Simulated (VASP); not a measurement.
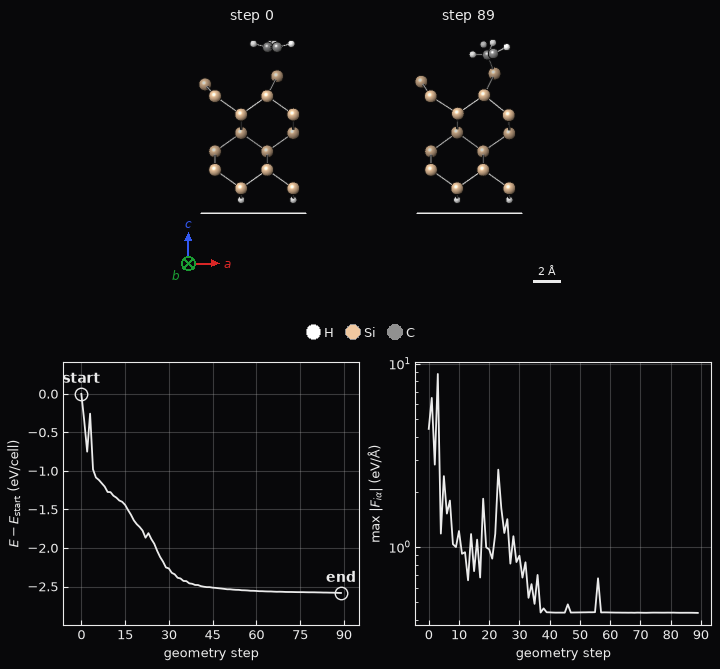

First and last geometry of a relaxation of a slab of composition Si7H4C, with the history of the run. Style: ball-and-stick. Shown: the cell of the calculation, outlined in the plane, without the vacuum (origin shifted), along the b axis.

The run lets the atoms move in a fixed cell. 10 atoms are held fixed.

Level of theory: Kohn-Sham DFT of a periodic cell, PBE, VASP PAW PBE potentials, recommended in VASP 6.6.1.

Input
```
PREC = Normal ; ENCUT = 450
EDIFF = 1E-6 ; ISMEAR = 0
SIGMA = 0.05 ; LREAL = Auto
LASPH = T ; NELM = 80
ALGO = Normal ; ISIF = 2
LWAVE = F ; LCHARG = F
LDIPOL = T ; IDIPOL = 3
DIPOL = 0.5 0.5 0.502 ; GGA = PE
IBRION = 2 ; NSW = 90
EDIFFG = -0.03 ; KPAR = 4
NCORE = 2
```

Run as
```bash
cat potpaw_PBE.64/H/POTCAR potpaw_PBE.64/Si/POTCAR potpaw_PBE.64/C/POTCAR > POTCAR
mpirun -np 8 vasp_std > vasp.out
```

### Read the history and describe the run.

The relaxation stopped without meeting its thresholds, so the last structure isn't shown to be converged. The energy falls by 2.584 eV per cell of the calculation in 89 geometry steps. Largest force component: 4.4 eV/Å at the start, 0.44 eV/Å at the end. The atom that moves furthest is an H atom (0.84 Å at 19° to the normal (−c side)). By element the largest moves are H 0.84 Å, C 0.67 Å, Si 0.36 Å. The cell doesn't change. Among the contacts that change: C–Si 2.899 → 1.941 Å, H–H 0.871 → 1.657 Å, C–Si 2.388 → 1.919 Å, Si–Si 2.536 → 2.777 Å. New near contacts form: C–Si (2.39 → 1.92 Å), C–Si (2.90 → 1.94 Å). Among the angles between lasting bonds that change: H–C–C 120.5° → 105.6°, H–C–C 120.5° → 111.8°, Si–Si–Si 119.1° → 112.5°.

Timing: the PBE relaxation behind this (24 atoms in its input) lasted 48 min of wall time on 8 MPI ranks of Intel Xeon Platinum 8488C (Sapphire Rapids). The host was shared with other jobs, which can slow a run.
